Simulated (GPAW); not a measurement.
# AlNi (Cmmm) in GPAW: settings compared

Aim: see how the results for AlNi move with the level of theory and the settings. Levels: PBEsol, PBEsol+U. Tasks: band structure.

All numbers are computed with GPAW 26.7.0; they aren't measurements. Logs are shortened: lines on timing, memory, paths and dates and some standing lists are left out, and cuts for length are marked. The log counts tension as positive stress, the text compression.

## 1. The crystal as given

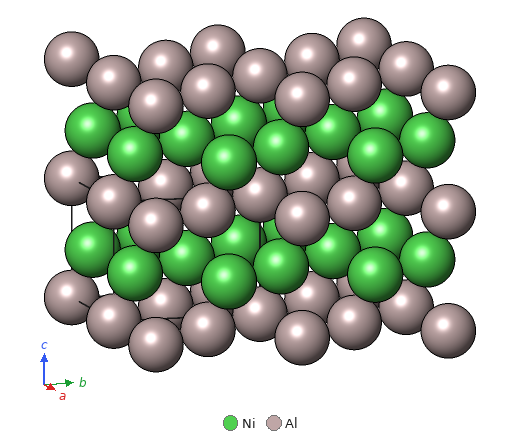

The structure, seen slightly off an axis (nickel green, aluminium light grey).

The cell comes from a database or a generator and needn't be the stable form of this composition.

## 2. Band structure, PBEsol, collinear spin, ferromagnetic start

The input, run.py:

```python
from ase import Atoms
from ase.dft.bandgap import bandgap
from ase.io import write
from ase.units import GPa
from gpaw import GPAW, PW, setup_paths

setup_paths.insert(0, '.')

atoms = Atoms(['Ni', 'Al'],
              cell=[[1.938694, -1.95319015, 0.0],
                    [1.938694, 1.95319015, 0.0],
                    [0.0, 0.0, 3.0994300413]],
              scaled_positions=[[0.5, 0.5, 0.5],
                                [0.0, 0.0, 0.0]],
              pbc=True)
atoms.set_initial_magnetic_moments([1.0, 0.0])

calc = GPAW(mode=PW(600),
            xc='PBEsol',
            kpts={'size': (7, 7, 6), 'gamma': True},
            occupations={'name': 'fermi-dirac', 'width': 0.05},
            nbands=20,
            convergence={'density': 1e-05, 'energy': 1e-05},
            maxiter=150,
            txt='gpaw.txt')
atoms.calc = calc
energy = atoms.get_potential_energy()
forces = atoms.get_forces()
stress = atoms.get_stress()
calc.write('gs.gpw')
write('result.traj', atoms)
print(f'Energy: {energy:.6f} eV')
print('Forces (eV/A):')
print(forces.round(4))
print('Stress (GPa):', (stress / GPa).round(3))
print('Moments:', calc.get_magnetic_moments().round(3))
print('Fermi level:', round(calc.get_fermi_level(), 4), 'eV')
print(f'Gap: {bandgap(calc)[0]:.4f} eV, direct: {bandgap(calc, direct=True)[0]:.4f} eV')

path = atoms.cell.bandpath('GXSRAZGYX1A1TY,ZT', npoints=100, eps=1e-4)
bs_calc = calc.fixed_density(kpts=path, symmetry='off', nbands=30,
                             convergence={'bands': 'CBM+6.0', 'eigenstates': 1e-6}, txt='bands.txt')
bs = bs_calc.band_structure()
bs.write('bs.json')
print(f'Gap on the path: {bandgap(bs_calc)[0]:.4f} eV')
```

Potentials or basis: PAW data sets generated in the run's folder for this functional, pw.

Command:

```console
$ gpaw-setup -f PBEsol Al Ni
$ OMP_NUM_THREADS=1 python run.py
```

gpaw.txt:

```text
__  _  _
 | _ |_)|_||  |
 |__||  | ||/\| - 26.7.0

Input parameters:
  mode=PW(ecut=600.0),
  convergence={'density': 1e-05, 'energy': 1e-05},
  kpts=MonkhorstPack(size=(7, 7, 6), gamma=True),
  maxiter=150,
  nbands=20,
  occupations=Occupations(name='fermi-dirac', width=0.05),
  xc=XC(name='PBEsol')

Diagonalizing LCAO Hamiltonian
Converting LCAO to pw mode

            Ni
       Al

Atoms  # Å, Bohr magnetons
|   | symbol |        x |        y |        z |    initial magnetic moments |
|---|--------|----------|----------|----------|-----------------------------|
| 0 |     Ni | 1.938694 | 0.000000 | 1.549715 | ( 0.0000,  0.0000,  1.0000) |
| 1 |     Al | 0.000000 | 0.000000 | 0.000000 | ( 0.0000,  0.0000,  0.0000) |

Unit cell  # Å
| periodic |        x |         y |        z |  lengths |    angles |
|----------|----------|-----------|----------|----------|-----------|
|      yes | 1.938694 | -1.953190 | 0.000000 | 2.751997 | 90.000000 |
|      yes | 1.938694 |  1.953190 | 0.000000 | 2.751997 | 90.000000 |
|      yes | 0.000000 |  0.000000 | 3.099430 | 3.099430 | 90.426819 |

Number of symmetries: 8
Symmetry operations  # r_c * U_cc + t_c -> r_c
|   | kind |            matrix            |
|---|------|------------------------------|
| 0 |  E   |  1, 0, 0,  0, 1, 0,  0, 0, 1 |
| 1 |  σ   |  1, 0, 0,  0, 1, 0,  0, 0,-1 |
| 2 |  σ   |  0, 1, 0,  1, 0, 0,  0, 0, 1 |
| 3 |  C2  |  0, 1, 0,  1, 0, 0,  0, 0,-1 |
| 4 |  σ   |  0,-1, 0, -1, 0, 0,  0, 0, 1 |
| 5 |  C2  |  0,-1, 0, -1, 0, 0,  0, 0,-1 |
| 6 |  C2  | -1, 0, 0,  0,-1, 0,  0, 0, 1 |
| 7 |  i   | -1, 0, 0,  0,-1, 0,  0, 0,-1 |

BZ-sampling:
  Number of BZ points: 294
  Number of IBZ points: 64

  Monkhorst-Pack size: [7, 7, 6]
  Monkhorst-Pack shift: [0.0, 0.0, 0.08333333333333333]

K-points  # in reciprocal-cell coordinates
|     |                                coordinates |     weight |
|-----|--------------------------------------------|------------|
|   0 | (  0.00000000,   0.00000000,   0.00000000) | 0.00340136 |
|   1 | (  0.00000000,   0.00000000,   0.16666667) | 0.00680272 |
|   2 | (  0.00000000,   0.00000000,   0.33333333) | 0.00680272 |
|   3 | (  0.00000000,   0.00000000,   0.50000000) | 0.00340136 |
|   4 | (  0.14285714,  -0.14285714,   0.00000000) | 0.00680272 |
|   5 | (  0.14285714,  -0.14285714,   0.16666667) | 0.01360544 |
|   6 | (  0.14285714,  -0.14285714,   0.33333333) | 0.01360544 |
|   7 | (  0.14285714,  -0.14285714,   0.50000000) | 0.00680272 |
|   8 | (  0.14285714,   0.00000000,   0.00000000) | 0.01360544 |
|   9 | (  0.14285714,   0.00000000,   0.16666667) | 0.02721088 |
| ... |                                            |            |
|  63 | (  0.42857143,   0.42857143,   0.50000000) | 0.00680272 |

Plane wave coefficients: 805
Cutoff: 600.0 eV

Spin-components: 2 (collinear spins)
Bands:           20
Projectors:      11
Spin-degeneracy: 1
Datatype:        complex128

Parallelization:
  kpt:    1
  domain: 1
  band:   1

Density:
  Valence electrons: 19.0
  Components: 2
  Grid points: [16 16 18]
  Charge: 0.0  # |e|

Potential:
  Grid points: [16 16 18]

species:
  Ni:
    name:    Nickel
    Z:       28.0
    valence: 16
    core:    12
    charge:  0.0  # [|e|]
    compensation charges:
      type: gauss
      rc: 0.36  # [Å]
      lmax: 2
    cutoffs:
      filter: 2.14  # [Å]
      core: 1.98  # [Å]
    projectors
    | kind |    occ | energy [eV] | rcut [Å] |
    |------|--------|-------------|----------|
    |   4s |  2.000 |      -5.661 |    1.164 |
    |   3p |  6.000 |     -71.261 |    1.207 |
    |   4p |  0.000 |      -1.193 |    1.207 |
    |   3d |  8.000 |      -8.901 |    1.138 |
    |    s |        |      21.550 |    1.164 |
    |    d |        |      18.310 |    1.138 |

    Using partial waves for Ni as LCAO basis

  Al:
    name:    Aluminium
    Z:       13.0
    valence: 3
    core:    10
    charge:  0.0  # [|e|]
    compensation charges:
      type: gauss
      rc: 0.34  # [Å]
      lmax: 2
    cutoffs:
      filter: 1.91  # [Å]
      core: 2.36  # [Å]
    projectors
    | kind |    occ | energy [eV] | rcut [Å] |
    |------|--------|-------------|----------|
    |   3s |  2.000 |      -7.715 |    1.085 |
    |   3p |  1.000 |      -2.689 |    1.085 |
    |    s |        |      19.497 |    1.085 |
    |    p |        |      24.522 |    1.085 |
    |    d |        |       0.000 |    1.085 |

    Using partial waves for Al as LCAO basis

Reference energy: -47922.716557  # eV

eigensolver:
  PPCG
  Converge bands: occupied
  niter=2

density mixing:
  MSR1-Mixer
  Pratt-step length: 0.05
  Maximum mixing coefficient: 0.75
  Old densities: 10
  SVD Regularization: 0.005
  Good broyden scale: 1.0
  Trust region scale: 1.0
  Backstep threshold: 4.0
  History deletion threshold: 6.0
  Fourier metric: weight=20.0, sigma=0.015

occupation numbers:
  Fermi-Dirac:
    width: 0.0500  # eV

poisson solver:
  ecut: 4800.0  # eV

xc functional:
  name: PBEsol with 2 nearest neighbor stencil

convergence criteria:
- Maximum integral of absolute [dens]ity change: 1e-05 electrons / valence electron
- Maximum [total energy] change in last 3 cyles: 1e-05 eV / valence electron
- Maximum integral of absolute [eigenst]ate change: 4e-08 eV^2 / valence electron
maximum number of iterations: 150

SCF iterations
|iter     | |      energy | eigst |  dens |  magmom |
|---------|-|-------------|-------|-------|---------|
|iter:   1| |  -13.371096 | +0.36 |       |  +1.0022|
|iter:   2| |  -13.251573 | -2.38 | -1.05 |  +0.9629|
|iter:   3| |  -13.246573 | -2.71 | -1.12 |  +0.6949|
|iter:   4| |  -13.321425 | -2.44 | -1.36 |  +0.3294|
|iter:   5| |  -13.332102 | -3.39 | -1.79 |  +0.1846|
|iter:   6| |  -13.335669 | -4.06 | -2.14 |  +0.0864|
|iter:   7| |  -13.337141 | -4.74 | -2.46 |  +0.0569|
|iter:   8| |  -13.337734 | -4.65 | -2.64 |  +0.0109|
|iter:   9| |  -13.337767 | -6.54 | -3.21 |  +0.0065|
|iter:  10| |  -13.337776c| -7.14 | -3.63 |  +0.0024|
|iter:  11| |  -13.337778c| -7.79c| -4.14 |  +0.0002|
|iter:  12| |  -13.337778c| -8.25c| -5.14c|  +0.0000|

Converged in 12 steps
Energy contributions relative to reference atoms: (reference = -47922.716557)

Energy contributions:
  Kinetic:          12.733083
  Coulomb:          -7.718395
  Zero:              0.079708
  External:          0.000000
  Xc:              -18.427085
  Entropy:          -0.010178
  Spinorbit:         0.000000
  ----------------------------
  Free energy:     -13.342867
  Extrapolated:    -13.337778

dipole moment: (-6.629865, 0.000000, -5.299651)  # |e|*Ang

Total magnetic moment: (0.000000, 0.000000, 0.000021)

Local magnetic moments
|        x |        y |         z |
|----------|----------|-----------|
| 0.000000 | 0.000000 |  0.000022 |  # Ni   0
| 0.000000 | 0.000000 | -0.000000 |  # Al   1

Fermi level: 9.029
Eigenvalues  # (at kpt = [0.000, 0.000, 0.000])
| band index |      eig [eV] | occ [0-1] |      eig [eV] | occ [0-1] |
|------------|---------------|-----------|---------------|-----------|
|          0 |       -54.526 |     1.000 |       -54.526 |     1.000 |
|          1 |       -54.481 |     1.000 |       -54.481 |     1.000 |
|          2 |       -54.478 |     1.000 |       -54.478 |     1.000 |
|          3 |        -2.194 |     1.000 |        -2.194 |     1.000 |
|          4 |         5.667 |     1.000 |         5.667 |     1.000 |
|          5 |         5.814 |     1.000 |         5.814 |     1.000 |
[... 9 lines left out ...]
|         15 |        29.575 |     0.000 |        29.575 |     0.000 |
|         16 |        29.584 |     0.000 |        29.584 |     0.000 |
|        ... |               |           |               |           |
|         19 |        32.574 |     0.000 |        32.571 |     0.000 |

No gap
No difference between direct/indirect transitions

Forces  # eV/Ang
|       x |       y |       z |
|---------|---------|---------|
| 0.00000 | 0.00000 | 0.00000 |  # Ni   0
| 0.00000 | 0.00000 | 0.00000 |  # Al   1

Stress tensor  # eV/Ang^3
|         x |         y |        z |
|-----------|-----------|----------|
| -0.029983 |  0.000000 | 0.000000 |
|  0.000000 | -0.018960 | 0.000000 |
|  0.000000 |  0.000000 | 0.020958 |

# Writing to gs.gpw (mode='')
```

Run time: 55 s. Hardware: 1 thread of Arm Neoverse V2, shared host; peak memory 0.29 GiB.

What came out:

| Quantity | Value |
| --- | --- |
| Free energy | -13.3429 eV |
| Pressure | 1.5 GPa |
| Band gap along the path | none (metal or under the smearing width) |
| Net moment | 0.00 μB per cell |

Levels at the corners of the path, in eV from the Fermi level:
Spin up:
```
point  band 8  band 9  band 10  band 11  band 12  band 13
    Γ   -1.53   -1.23     3.00     7.11     7.16     7.37
    X   -2.35   -2.26    -0.73     2.34     3.52    10.87
    S   -1.97   -1.41    -0.23     7.84     8.02     9.56
    R   -1.89   -1.80    -1.12     1.41     2.41    13.70
    A   -0.72    1.89     2.11     2.23     4.03     4.29
    Z   -1.97   -1.18    -1.14     8.51    11.23    11.27
    Γ   -1.53   -1.23     3.00     7.11     7.16     7.37
    Y   -2.35   -2.26    -0.73     2.34     3.52    10.87
   X1   -2.35   -2.26    -0.73     2.34     3.52    10.87
   A1   -0.72    1.89     2.11     2.23     4.03     4.29
    T   -0.71    1.89     2.11     2.23     4.04     4.29
    Y   -2.35   -2.26    -0.73     2.34     3.52    10.87
    Z   -1.97   -1.18    -1.14     8.51    11.23    11.27
    T   -0.71    1.89     2.11     2.23     4.04     4.29
```
Spin down:
| point | band 8 | band 9 | band 10 | band 11 | band 12 | band 13 |
| --- | --- | --- | --- | --- | --- | --- |
| Γ | -1.53 | -1.23 | 3.00 | 7.11 | 7.16 | 7.37 |
| X | -2.35 | -2.26 | -0.73 | 2.34 | 3.52 | 10.87 |
| S | -1.97 | -1.41 | -0.23 | 7.84 | 8.02 | 9.56 |
| R | -1.89 | -1.80 | -1.12 | 1.41 | 2.41 | 13.70 |
| A | -0.72 | 1.89 | 2.11 | 2.23 | 4.03 | 4.29 |
| Z | -1.97 | -1.18 | -1.14 | 8.51 | 11.23 | 11.27 |
| Γ | -1.53 | -1.23 | 3.00 | 7.11 | 7.16 | 7.37 |
| Y | -2.35 | -2.26 | -0.73 | 2.34 | 3.52 | 10.87 |
| X1 | -2.35 | -2.26 | -0.73 | 2.34 | 3.52 | 10.87 |
| A1 | -0.72 | 1.89 | 2.11 | 2.23 | 4.03 | 4.29 |
| T | -0.71 | 1.89 | 2.11 | 2.23 | 4.04 | 4.29 |
| Y | -2.35 | -2.26 | -0.73 | 2.34 | 3.52 | 10.87 |
| Z | -1.97 | -1.18 | -1.14 | 8.51 | 11.23 | 11.27 |
| T | -0.71 | 1.89 | 2.11 | 2.23 | 4.04 | 4.29 |

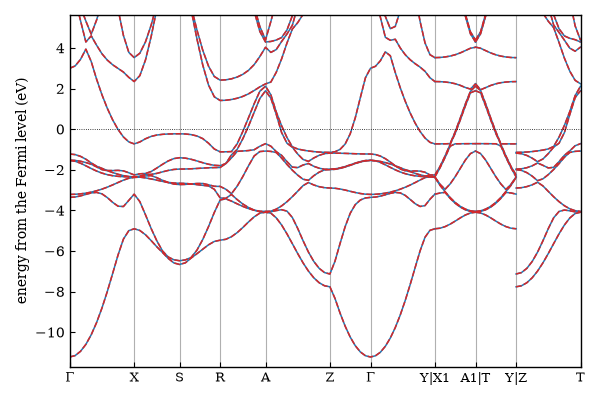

Bands along the path; spin up solid blue, spin down dashed red. Deeper bands lie below the picture.

Caveat: the stock nickel data set gives pressures a few GPa off other programs.

## 3. Band structure, PBEsol+U, collinear spin, ferromagnetic start

run.py: that of step 2 with these lines changed.

```diff
@@ -21,2 +21,3 @@
             occupations={'name': 'fermi-dirac', 'width': 0.05},
+            setups={'Ni': ':d,1.0'},
             nbands=20,
```

Potentials or basis: PAW data sets generated in the run's folder for this functional, pw.

Command:

```console
$ gpaw-setup -f PBEsol Al Ni
$ OMP_NUM_THREADS=1 python run.py
```

Run time: 63 s. Hardware: 1 thread of Arm Neoverse V2, shared host; peak memory 0.29 GiB.

Results (log left out):

```
Free energy             : -12.7484 eV
Pressure                : 0.7 GPa
Band gap along the path : none (metal or under the smearing width)
Net moment              : 0.00 μB per cell
```

Stress tensor (GPa, compression positive):
```
 4.09  0.00  0.00
 0.00  2.37  0.00
 0.00  0.00 -4.26
```

Levels at the corners of the path, in eV from the Fermi level:
Spin up:
| point | band 7 | band 8 | band 9 | band 10 | band 11 | band 12 | band 13 | band 14 |
| --- | --- | --- | --- | --- | --- | --- | --- | --- |
| Γ | -1.60 | -1.58 | -1.32 | 3.08 | 7.19 | 7.23 | 7.40 | 8.88 |
| X | -2.40 | -2.31 | -2.18 | -0.74 | 2.40 | 3.51 | 10.92 | 13.69 |
| S | -2.72 | -2.05 | -1.46 | -0.24 | 7.93 | 8.07 | 9.59 | 11.77 |
| R | -2.74 | -1.98 | -1.85 | -1.17 | 1.48 | 2.41 | 13.75 | 15.75 |
| A | -1.14 | -0.73 | 1.97 | 2.21 | 2.33 | 4.07 | 4.31 | 4.41 |
| Z | -2.05 | -2.02 | -1.27 | -1.19 | 8.56 | 11.33 | 11.37 | 11.70 |
| Γ | -1.60 | -1.58 | -1.32 | 3.08 | 7.19 | 7.23 | 7.40 | 8.88 |
| Y | -2.40 | -2.31 | -2.18 | -0.74 | 2.39 | 3.51 | 10.92 | 13.69 |
| X1 | -2.40 | -2.31 | -2.18 | -0.74 | 2.40 | 3.51 | 10.92 | 13.69 |
| A1 | -1.14 | -0.73 | 1.97 | 2.21 | 2.33 | 4.07 | 4.31 | 4.41 |
| T | -1.14 | -0.73 | 1.98 | 2.21 | 2.33 | 4.08 | 4.31 | 4.40 |
| Y | -2.40 | -2.31 | -2.18 | -0.74 | 2.39 | 3.51 | 10.92 | 13.69 |
| Z | -2.05 | -2.02 | -1.27 | -1.19 | 8.56 | 11.33 | 11.37 | 11.70 |
| T | -1.14 | -0.73 | 1.98 | 2.21 | 2.33 | 4.08 | 4.31 | 4.40 |
Spin down:
| point | band 8 | band 9 | band 10 | band 11 | band 12 | band 13 |
| --- | --- | --- | --- | --- | --- | --- |
| Γ | -1.58 | -1.32 | 3.08 | 7.19 | 7.23 | 7.40 |
| X | -2.31 | -2.18 | -0.74 | 2.40 | 3.51 | 10.92 |
| S | -2.05 | -1.46 | -0.24 | 7.93 | 8.07 | 9.59 |
| R | -1.98 | -1.85 | -1.17 | 1.48 | 2.41 | 13.75 |
| A | -0.73 | 1.97 | 2.21 | 2.33 | 4.07 | 4.31 |
| Z | -2.02 | -1.27 | -1.19 | 8.56 | 11.33 | 11.37 |
| Γ | -1.58 | -1.32 | 3.08 | 7.19 | 7.23 | 7.40 |
| Y | -2.31 | -2.18 | -0.74 | 2.39 | 3.51 | 10.92 |
| X1 | -2.31 | -2.18 | -0.74 | 2.40 | 3.51 | 10.92 |
| A1 | -0.73 | 1.97 | 2.21 | 2.33 | 4.07 | 4.31 |
| T | -0.73 | 1.98 | 2.21 | 2.33 | 4.08 | 4.31 |
| Y | -2.31 | -2.18 | -0.74 | 2.39 | 3.51 | 10.92 |
| Z | -2.02 | -1.27 | -1.19 | 8.56 | 11.33 | 11.37 |
| T | -0.73 | 1.98 | 2.21 | 2.33 | 4.08 | 4.31 |

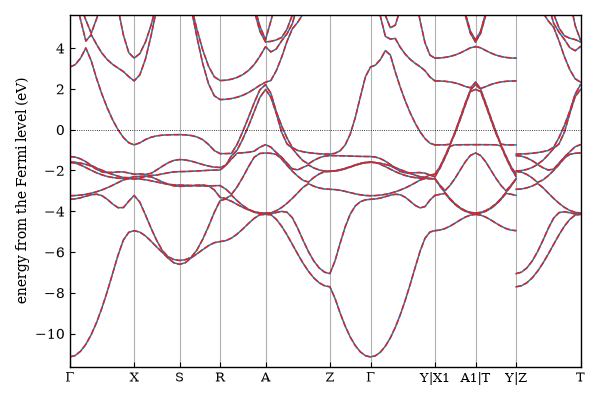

Bands along the path; spin up solid blue, spin down dashed red. Deeper bands lie below the picture.

Caveat: the stock nickel data set gives pressures a few GPa off other programs; the U is typed as a test and isn't derived for this compound. The state reached can hang on the start; a lower one may exist.

## 4. Band structure, PBEsol+U, collinear spin, ferromagnetic start

run.py: that of step 3 with these lines changed.

```diff
@@ -21,3 +21,3 @@
             occupations={'name': 'fermi-dirac', 'width': 0.05},
-            setups={'Ni': ':d,1.0'},
+            setups={'Ni': ':d,2.0'},
             nbands=20,
```

Command:

```console
$ gpaw-setup -f PBEsol Al Ni
$ OMP_NUM_THREADS=1 python run.py
```

It took 63 s on 1 thread of Arm Neoverse V2, shared host; peak memory 0.29 GiB.

The run converged. Its results:

- Free energy: -12.1653 eV
- Pressure: 0.0 GPa
- Band gap along the path: none (metal or under the smearing width)
- Net moment: 0.12 μB per cell
- Site moments: Ni +0.12; Al +0.00 μB

Stress tensor (GPa, compression positive):
```
 3.16  0.00  0.00
 0.00  1.50  0.00
 0.00  0.00 -4.56
```

Levels at the corners of the path, in eV from the Fermi level:
Spin up:
| point | band 8 | band 9 | band 10 | band 11 | band 12 | band 13 |
| --- | --- | --- | --- | --- | --- | --- |
| Γ | -1.72 | -1.49 | 3.13 | 7.24 | 7.28 | 7.38 |
| X | -2.26 | -2.13 | -0.99 | 2.38 | 3.45 | 10.95 |
| S | -2.22 | -1.60 | -0.43 | 8.00 | 8.10 | 9.59 |
| R | -2.15 | -1.99 | -1.37 | 1.44 | 2.35 | 13.77 |
| A | -0.98 | 2.04 | 2.29 | 2.40 | 4.09 | 4.27 |
| Z | -2.15 | -1.45 | -1.36 | 8.58 | 11.40 | 11.44 |
| Γ | -1.72 | -1.49 | 3.13 | 7.24 | 7.28 | 7.38 |
| Y | -2.26 | -2.13 | -0.99 | 2.38 | 3.45 | 10.95 |
| X1 | -2.26 | -2.13 | -0.99 | 2.38 | 3.45 | 10.95 |
| A1 | -0.98 | 2.04 | 2.29 | 2.40 | 4.09 | 4.27 |
| T | -0.98 | 2.04 | 2.29 | 2.41 | 4.10 | 4.27 |
| Y | -2.26 | -2.13 | -0.99 | 2.38 | 3.45 | 10.95 |
| Z | -2.15 | -1.45 | -1.36 | 8.58 | 11.40 | 11.44 |
| T | -0.98 | 2.04 | 2.29 | 2.41 | 4.10 | 4.27 |
Spin down:
```
point  band 8  band 9  band 10  band 11  band 12  band 13
    Γ   -1.62   -1.41     3.14     7.25     7.29     7.45
    X   -2.25   -2.13    -0.61     2.47     3.50    10.95
    S   -2.14   -1.50    -0.14     8.01     8.11     9.61
    R   -2.07   -1.89    -1.16     1.60     2.42    13.78
    A   -0.60    2.05     2.29     2.41     4.10     4.33
    Z   -2.06   -1.36    -1.18     8.60    11.41    11.45
    Γ   -1.62   -1.41     3.14     7.25     7.29     7.45
    Y   -2.25   -2.13    -0.61     2.47     3.49    10.95
   X1   -2.25   -2.13    -0.61     2.47     3.50    10.95
   A1   -0.60    2.05     2.29     2.41     4.10     4.33
    T   -0.60    2.05     2.29     2.41     4.11     4.33
    Y   -2.25   -2.13    -0.61     2.47     3.49    10.95
    Z   -2.06   -1.36    -1.18     8.60    11.41    11.45
    T   -0.60    2.05     2.29     2.41     4.11     4.33
```

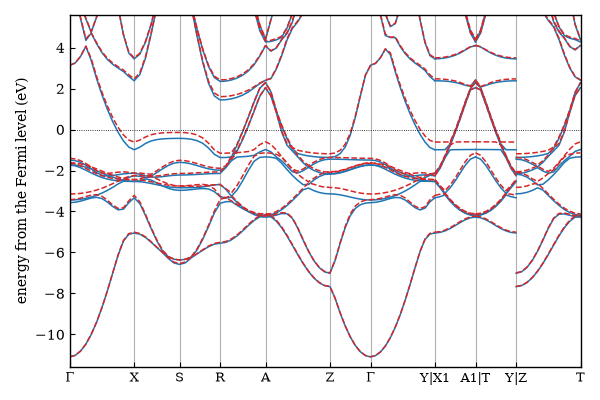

Bands along the path; spin up solid blue, spin down dashed red. Deeper bands lie below the picture.

Caveat: the stock nickel data set gives pressures a few GPa off other programs; the U is typed as a test and isn't derived for this compound.

[end of part 1 of 2]
